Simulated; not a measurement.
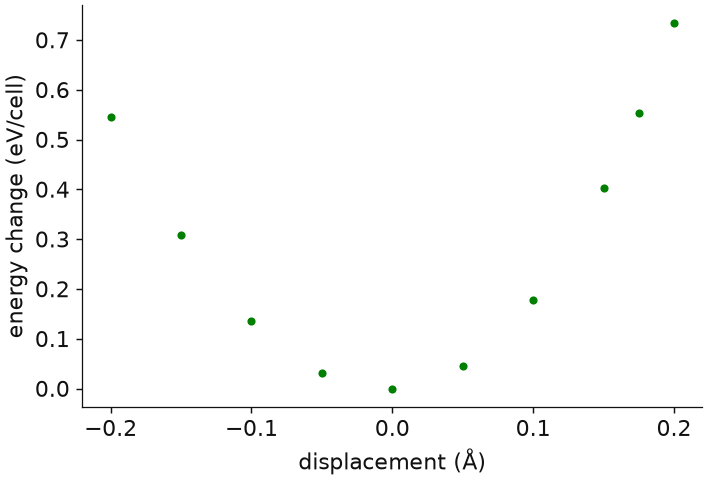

The plot gives the computed energy change against displacement.

Computed with an electronic-structure code: all atoms of one element of a crystal moved along a line, all else fixed, by plane-wave density functional theory with PAW datasets, free energies less that of the undisturbed cell, pressure positive in compression; scalar-relativistic. Level: r2SCAN, no spin polarisation.

### For which of these solids was it computed?
A. TaRu, P4/mmm (No. 123), 15.8 Å³/atom, moved element Ru, direction [0.70711, -0.70711, 0.0]
B. AlN, P6_3mc (No. 186), 10.4 Å³/atom, moved element N, direction [-0.82513, -0.47639, 0.30367]
C. Al₃Cu, P4/mmm (No. 123), 14.6 Å³/atom, moved element Al, direction [0.0, 0.0, -1.0]

B, AlN: energy change from 0.0000 eV/cell to 0.7333 eV/cell. The others give: TaRu, energy change from 0.0000 eV/cell to 0.7454 eV/cell; Al₃Cu, energy change from 0.0000 eV/cell to 0.1268 eV/cell.

For AlN, limits of the calculation: reference crystal is not relaxed.

For TaRu, limits of the calculation: reference crystal is not relaxed.

Run times: 27 of the runs behind this (r2SCAN single point; inputs of 2 to 4 atoms) took 7.8 to 57 s of wall time each (median 17 s), on 1 to 2 threads of various AMD EPYC and Intel Xeon processors. The hosts were shared, so the times are rough. The program was a development build.
